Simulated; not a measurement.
Convergence test: the plane-wave cutoff (density cutoff scaled with it) is varied and all else is held.
System: Sn (P-1, 1 atom in the cell).
Method: DFT r2SCAN, scalar-relativistic, plane waves, PAW; 10×10×12 k-mesh, Gaussian smearing of 0.1 eV.
ΔE is the free energy less its value at the largest setting, 600 eV.
Dashed lines or grey bands mark the tolerance: 1 meV/atom and 0.1 GPa.
The pressure holds the program's Pulay correction for the finite basis; without it, low cutoffs would be much further off.
Values: 200 eV, 250 eV, 300 eV, 350 eV, 500 eV and 600 eV.

**How do the results converge (to 1 meV/atom and 0.1 GPa)?**

The free energy is within 1 meV/atom of the largest setting's value from 500 eV on. It is off by 5200 meV/atom at 200 eV, 38 meV/atom at 300 eV and 4.3 meV/atom at 350 eV (always above it). The pressure is within 0.1 GPa of the largest setting's value from 300 eV on. It is −4.08 GPa at 200 eV, −3.34 GPa at 250 eV and −3.86 GPa at 600 eV. The smaller bases give higher energies, which fall towards the limit as the basis grows.

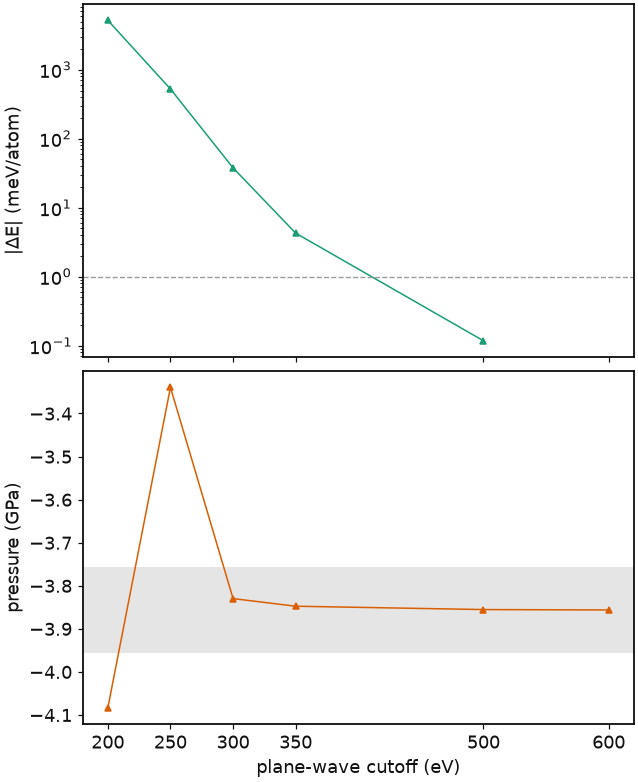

Time and hardware: 6 timed runs behind this (r2SCAN single point) took 18 to 56 s of wall time each (median 30 s), on one thread of Intel Xeon at 2.5 GHz (Skylake/Cascade Lake). The hosts were shared with other jobs. The program was a development build.
